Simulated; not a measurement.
Single-point calculation, with input and output: Ba$_{8}$Ti$_{8}$CO$_{23}$ (part 3 of 3)

Continued. System: Ba$_{8}$Ti$_{8}$CO$_{23}$ (defect cell, 40 atoms in the cell). Method: DFT PBE, scalar-relativistic, plane waves, PAW, spin-polarised; cutoff 420 eV, 3×3×3 k-mesh, Gaussian smearing of 0.05 eV, collinear spins. The structure derives from an entry of the Crystallography Open Database.

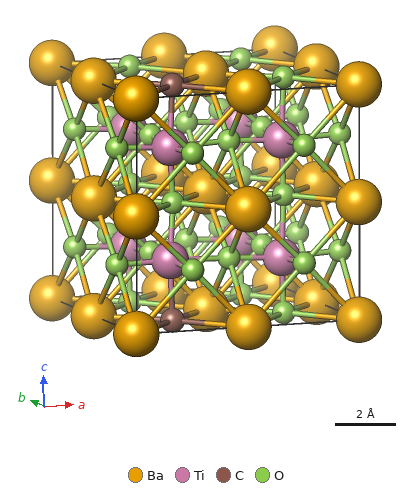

**Figure 1.** The structure (ball-and-stick view of the cell of the calculation, seen slightly off an axis). An atom can appear more than once, as a periodic image.

### Summary

| quantity | value |
| --- | --- |
| outcome | converged |
| electrons treated | 318 |
| free energy | −80954.3608 eV |
| Fermi energy | 11.656 eV |
| gap on the k-point mesh | 0.98 eV |
| net moment of the cell | 2.00 μB |
| integrated absolute moment | 2.11 μB |
| largest force (length of the vector) | 0.006 eV/Å |
| wall time | 11 min (CPU time 43 min) |
| peak memory | 3.5 GiB |

Hardware: 4 threads of Arm Neoverse N1. The host was shared, and the program was a development build.
